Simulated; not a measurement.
B17P16 and related structures: several calculations on one system

**1. Relaxation**

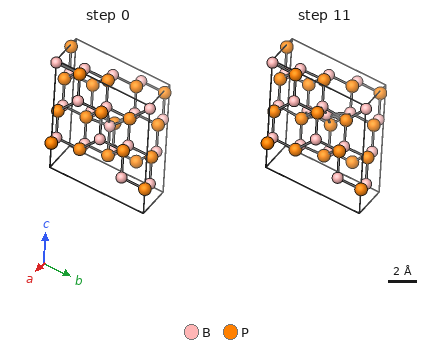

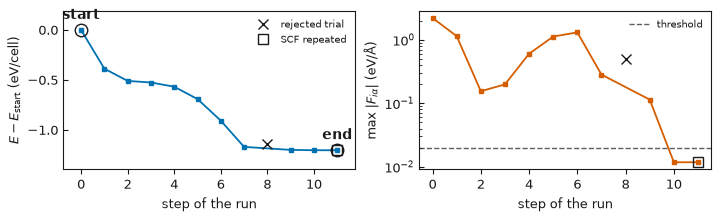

First and last geometry of a relaxation of a defect cell of composition B17P16 (cell charge +1), with the history of the run. Style: ball-and-stick. Shown: the cell of the calculation (origin shifted), slightly off an axis.

Case: B interstitial, charge +1, atoms relaxed.

Method: DFT PBE, scalar-relativistic, plane waves, PAW.

The input:
```yaml
crystal:
  lattice:
    - [-4.5481928018, 4.5481928018, -4.5481928018]
    - [-4.5481928018, -4.5481928018, 4.5481928018]
    - [4.5481928018, 4.5481928018, 4.5481928018]
  atoms:
    - { symbol: B, position: [0.25, 0.25, 0.5] }
    - { symbol: B, position: [0.0, 0.5, 0.5] }
    - { symbol: B, position: [0.0, 0.25, 0.75] }
    - { symbol: B, position: [0.75, 0.75, 0.5] }
    - { symbol: B, position: [0.75, 0.5, 0.75] }
    - { symbol: B, position: [0.75, 0.25, 0.0] }
    - { symbol: B, position: [0.5, 0.0, 0.5] }
    - { symbol: B, position: [0.5, 0.75, 0.75] }
    - { symbol: B, position: [0.5, 0.5, 0.0] }
    - { symbol: B, position: [0.5, 0.25, 0.25] }
    - { symbol: B, position: [0.25, 0.0, 0.75] }
    - { symbol: B, position: [0.25, 0.75, 0.0] }
    - { symbol: B, position: [0.25, 0.5, 0.25] }
    - { symbol: B, position: [0.0, 0.0, 0.0] }
    - { symbol: B, position: [0.0, 0.75, 0.25] }
    - { symbol: B, position: [0.75, 0.0, 0.25] }
    - { symbol: P, position: [0.0, 0.0, 0.25] }
    - { symbol: P, position: [0.75, 0.25, 0.25] }
    - { symbol: P, position: [0.75, 0.0, 0.5] }
    - { symbol: P, position: [0.5, 0.5, 0.25] }
    - { symbol: P, position: [0.5, 0.25, 0.5] }
    - { symbol: P, position: [0.5, 0.0, 0.75] }
    - { symbol: P, position: [0.25, 0.75, 0.25] }
    - { symbol: P, position: [0.25, 0.5, 0.5] }
    - { symbol: P, position: [0.25, 0.25, 0.75] }
    - { symbol: P, position: [0.25, 0.0, 0.0] }
    - { symbol: P, position: [0.0, 0.75, 0.5] }
    - { symbol: P, position: [0.0, 0.5, 0.75] }
    - { symbol: P, position: [0.0, 0.25, 0.0] }
    - { symbol: P, position: [0.75, 0.75, 0.75] }
    - { symbol: P, position: [0.75, 0.5, 0.0] }
    - { symbol: P, position: [0.5, 0.75, 0.0] }
    - { symbol: B, position: [0.0226167648, 0.0040346864, 0.5294300568] }
total_charge: 1
basis:
  ecutwfc: 420
  xc_grid: 2
kpoints:
  mp_grid: { grid: [2, 2, 2], shift: [0.5, 0.5, 0.5] }
hamiltonian:
  xc: pbe
scf:
  occupations: { method: gaussian, width: 0.02 }
output:
  forces: true
  stress: false
  eigenvalues: true
relax:
  adjacent_minimum: "off"
  f_tol: 0.02
  max_steps: 60
```

Run as
```bash
dft run input.yaml --threads 4 --pin off --max-ram 10240MiB --backend cpu --events-out ev --progress --plain --runs-dir out
```

Q: Read the history and describe the run.

A: It converged. The energy falls by 1.202 eV per cell of the calculation in 9 accepted moves (11 points after the start). The largest force component goes from 2.2 to 0.012 eV/Å. The line search rejected the trial step at point 8 of the run, counted from 0. 1 step only repeated the SCF at the same geometry. The atom that moves furthest is B33 (0.88 Å roughly along [−1 0 3]). Largest moves by element: B 0.88 Å, P 0.13 Å. The cell stays as it was. Among the contacts that change: P17–B33 2.137 → 3.019 Å, B1–B33 2.298 → 3.060 Å, B15–B33 2.334 → 3.060 Å, B4–B33 2.273 → 1.853 Å. Near contacts open, among them: P17–B33 (2.14 → 3.02 Å). Among the angles between lasting bonds that change: B11–B33–P19 132.1° → 175.8°, B9–P25–B33 174.7° → 142.9°, B2–P27–B33 173.9° → 142.9°.

```
step  E − E(0), meV/atom  largest force component, eV/Å                         note
   0                0.00                         2.2122                             
   1              -11.72                         1.1437                             
   2              -15.42                         0.1551                             
   3              -15.90                         0.1988                             
   4              -17.17                         0.6041                             
   5              -20.92                         1.1270                             
   6              -27.45                         1.3126                             
   7              -35.40                         0.2835                             
   8              -34.64                         0.5070                     rejected
   9              -36.31                         0.1144                             
  10              -36.42                         0.0118                             
  11              -36.42                         0.0118  same geometry, SCF repeated
```

Limits of the set-up: the periodic images lie only 7.9 Å apart, so the values are limited by the cell's size; the cell is charged, on a uniform background, and energies carry no finite-size correction.

**2. Relaxation**

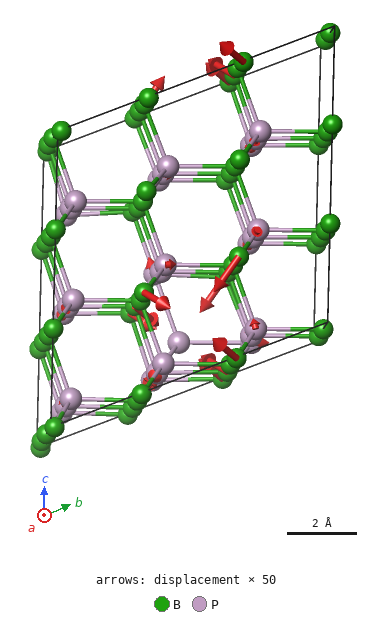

A relaxation of a defect cell of composition B$_{27}$P$_{28}$ (cell charge +2) (coarse preliminary run). The starting structure is drawn; red arrows show the displacements, magnified 50 times.

Style: ball-and-stick. Shown: the cell of the calculation, from a free direction.

Case: P interstitial, charge +2, atoms relaxed at the host's cell.

Level of theory: DFT PBE, scalar-relativistic, plane waves, PAW. Settings: plane-wave cutoff 420 eV; k-point mesh 1 × 1 × 1; occupations gaussian; smearing width 0.01 eV; collinear spin; atoms relaxed in a fixed cell; force threshold 0.025 eV/Å; at most 45 steps.

### Which element moves most?

Boron: up to 0.026 Å, against 0.011 Å for phosphorus.

### Describe the change and its energy.

The largest moves, 0.026 Å, are those of B atoms. Largest moves by element: B 0.026 Å, P 0.011 Å. The cell stays as it was. Among the contacts that change: B–P 1.949 → 1.967 Å, P–P 2.120 → 2.131 Å, B–P 2.058 → 2.049 Å, B–P 1.929 → 1.921 Å. After 3 geometry steps the energy has fallen by 29.3 meV per cell of the calculation. The largest force component goes from 0.28 to 0.024 eV/Å.

Limits of the set-up: the k-point mesh may be coarse for a cell with partly filled bands; the cell is charged, on a uniform background, and energies carry no finite-size correction.

**3. Path**

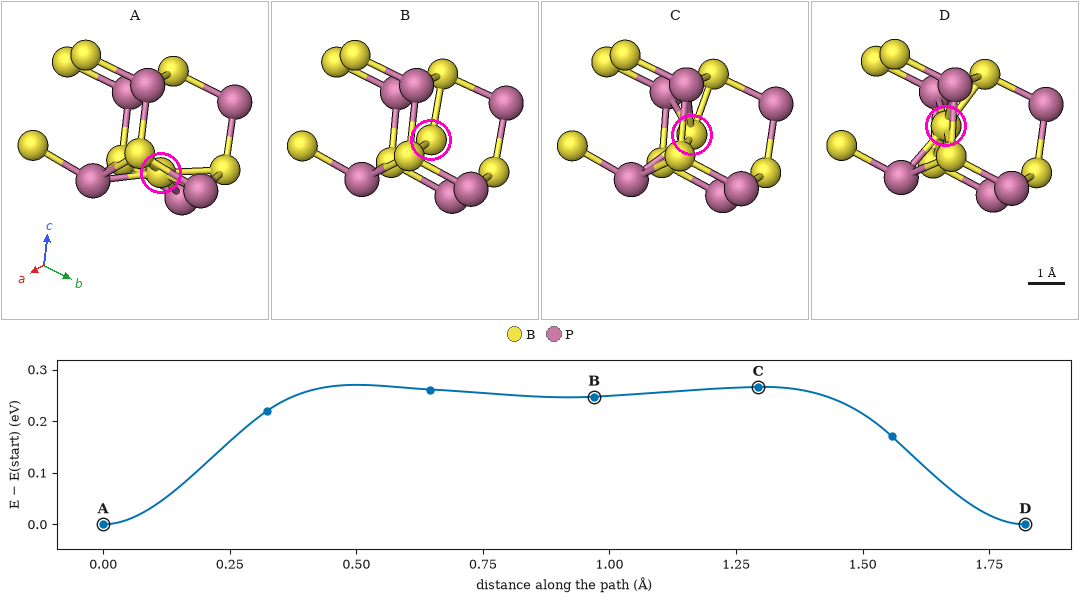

A search for the minimum-energy path of a defect cell of composition B₁₇P₁₆ (cell charge +1) (33 atoms in the cell) by the nudged elastic band. Images are numbered from 0 (start) to 6 (end). Frames A to D are images 0, 3, 4, 6. The picture is a ball-and-stick view of the atoms within 3.7 Å of the middle of the path, seen slightly off an axis. The moving atom is ringed, with any periodic copies. Bonds to atoms that aren't drawn are left out.

Computed with an electronic-structure code, DFT PBE, scalar-relativistic, plane waves, PAW. Set-up: plane-wave cutoff 420 eV; k-point mesh 2 × 2 × 2; Gaussian smearing 0.02 eV; 5 movable images; climbing image.

Question: Describe the mechanism and the energy profile.

Answer: The barrier is about 0.266 eV in both directions, with image 4 at the top; the ends have the same energy. The profile has 2 maxima (images 2, 4) with a dip at image 3 (+0.247 eV), so the process runs in steps. The path has more than one stage, and so few images may leave a stage unresolved. A B atom travels furthest, 1.50 Å from end to end, along [0 −1 1], on a path that bends up to 0.46 Å away from the straight line. At the highest image its nearest neighbour (B) is 1.83 Å away, against 1.85 Å at the start, and the surrounding atoms stand up to 0.06 Å off the mean of their end positions. Breaking: B–B (1.85 → 2.91 Å). Forming: B–B (2.91 → 1.85 Å). The band converged in 10 iterations. The largest component of the band force went from 3.7 to 0.028 eV/Å. The climbing image converged on the top of the path. Its curvatures weren't checked.

Limits of the set-up: the periodic images lie only 7.9 Å apart, so the values are limited by the cell's size; the cell is charged, on a uniform background, and energies carry no finite-size correction.

Cost: 2.4 min on 4 threads of Intel(R) Xeon(R) 6975P-C (Granite Rapids), on a shared host, peak memory 1.8 GiB.
